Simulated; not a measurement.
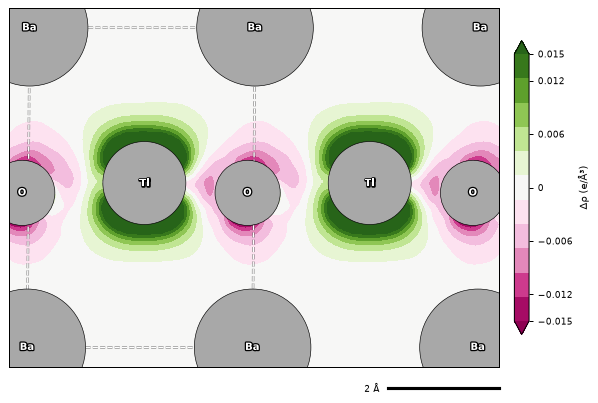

BaTiO3. Difference of the valence pseudo-densities of two functionals at the same geometry, on the (11̄0) plane of the calculation cell: one of PBE and PBE+U less the other.

Space group R3m; a structure taken from a database or generated by program, which may or may not match a known phase; computed without spin polarisation.

Both computed with an electronic-structure code (plane waves, PAW), on the same k-point mesh. Grey discs cover the atomic cores.

```
CELL_PARAMETERS angstrom
2.86290 1.65289 2.35635
-2.86290 1.65289 2.35635
0.00000 -3.30579 2.35635
ATOMIC_POSITIONS crystal
Ba 0.00501 0.00501 0.00501
Ti 0.51917 0.51917 0.51917
O 0.48837 0.48837 0.97779
O 0.48837 0.97779 0.48837
O 0.97779 0.48837 0.48837
```

### Which was subtracted from which, and what does the map show?

It is PBE less PBE+U. Against PBE+U, PBE gives less density around O (−0.006 e/Å³ on average at 0.7 Å from the nucleus) and a change of −0.004 e/Å³ at the midpoint of Ti–O.

Wall-clock times with 5 atoms in the input: PBE cell relaxation, 13 s; PBE+U single point, 79 s. They ran on one thread of Intel Xeon Platinum 8375C (Ice Lake). Each time covers all that its run computed. The hosts were shared with other jobs. The program was a development build.
